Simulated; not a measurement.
NbP$_{2}$

```cif
data_structure
_symmetry_space_group_name_H-M 'P 1'
_symmetry_Int_Tables_number 1
_cell_length_a 8.7613
_cell_length_b 3.2027
_cell_length_c 7.4290
_cell_angle_alpha 90.000
_cell_angle_beta 118.930
_cell_angle_gamma 90.000
_cell_volume 182.44
loop_
_atom_site_label
_atom_site_type_symbol
_atom_site_fract_x
_atom_site_fract_y
_atom_site_fract_z
_atom_site_occupancy
Nb1 Nb 0.34073 0.50000 0.79999 1
Nb2 Nb 0.84073 0.00000 0.79999 1
Nb3 Nb 0.15927 0.00000 0.20001 1
Nb4 Nb 0.65927 0.50000 0.20001 1
P1 P 0.09722 0.50000 0.89699 1
P2 P 0.59722 0.00000 0.89699 1
P3 P 0.40278 0.00000 0.10301 1
P4 P 0.90278 0.50000 0.10301 1
P5 P 0.13412 0.00000 0.52565 1
P6 P 0.63412 0.50000 0.52565 1
P7 P 0.36588 0.50000 0.47435 1
P8 P 0.86588 0.00000 0.47435 1
```

Space group C2/m; a structure from a database of computed crystals, not necessarily the ambient phase.

Computed with DFT PBEsol+D3(BJ)+ATM, scalar-relativistic, plane waves, PAW.

Q: Predict the valence pseudo-density and electron localisation function between the atoms.

A: P–P (2.19 Å): ρ is about 0.79 e/Å³ halfway; the ELF peaks at about 0.90 between the atoms.
Nb–P (2.56 Å): the density is about 0.48 e/Å³ at the midpoint; the ELF peaks at about 0.90 in the valence shell of P, 0.8 Å from its nucleus, and is about 0.55 at the midpoint.
Nb–Nb (2.93 Å): ρ is about 0.28 e/Å³ halfway; the ELF is about 0.25 at the midpoint (no shared electron pair shows on this line).

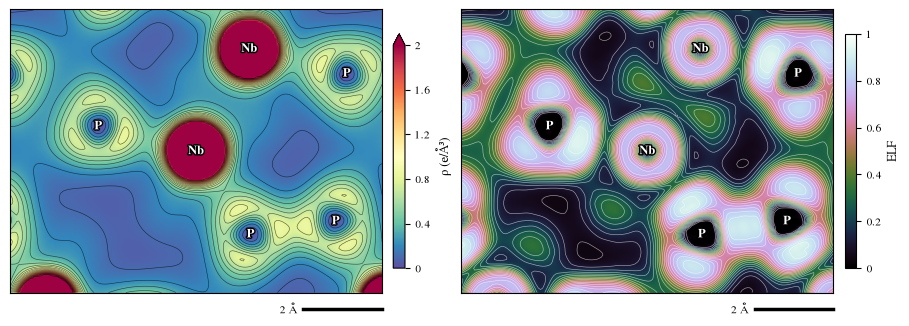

Computed valence pseudo-density and electron localisation function on the (010) plane of the conventional cell, in this order. 

In a PAW calculation such maps are meaningful between the atoms, not at the nuclei.

Timing: the PBEsol+D3(BJ)+ATM cell relaxation behind this (6 atoms in its input) took 5.1 min on one thread of Arm Neoverse V2, with a peak memory of 0.76 GiB. Command: `dft run input.yaml --threads 1 --pin off --max-ram 2560MiB --backend cpu --events-out ev --progress --plain --runs-dir out`. The host was shared, so the time is rough. The program was a development build.
